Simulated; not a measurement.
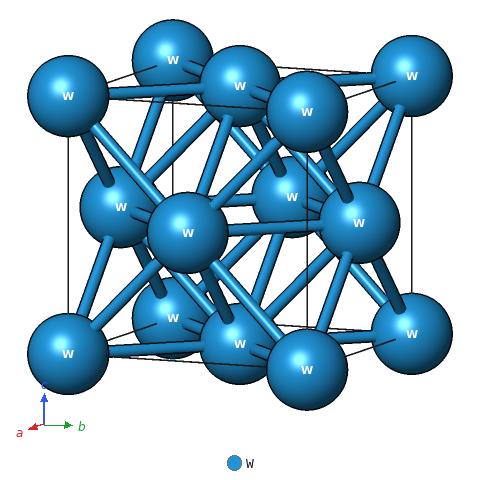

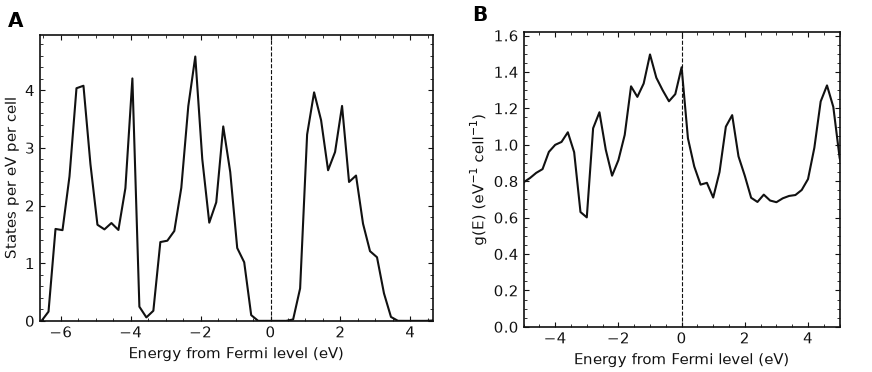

The first picture shows a structure, the second two computed total densities of states of different materials (energies from the Fermi level, put mid-gap where there is a gap). The structure was calculated with DFT, LDA, all-electron LAPW, scalar-relativistic, no spin polarisation.

Which plot belongs to the structure shown?

B. The structure is W, space group Fm-3m, 1 atom in the cell, and the calculation gives a metal. The other plot: A is Se, space group P3_121, 3 atoms in the cell (PBEsol, gap 1.0 eV).

Timing: of two timed runs behind this, the shorter took 25 s of wall time and the longer 1.7 min, on one thread of Arm Neoverse V1 or Arm Neoverse V2. The hosts were shared, so the times are rough. The program was a development build.
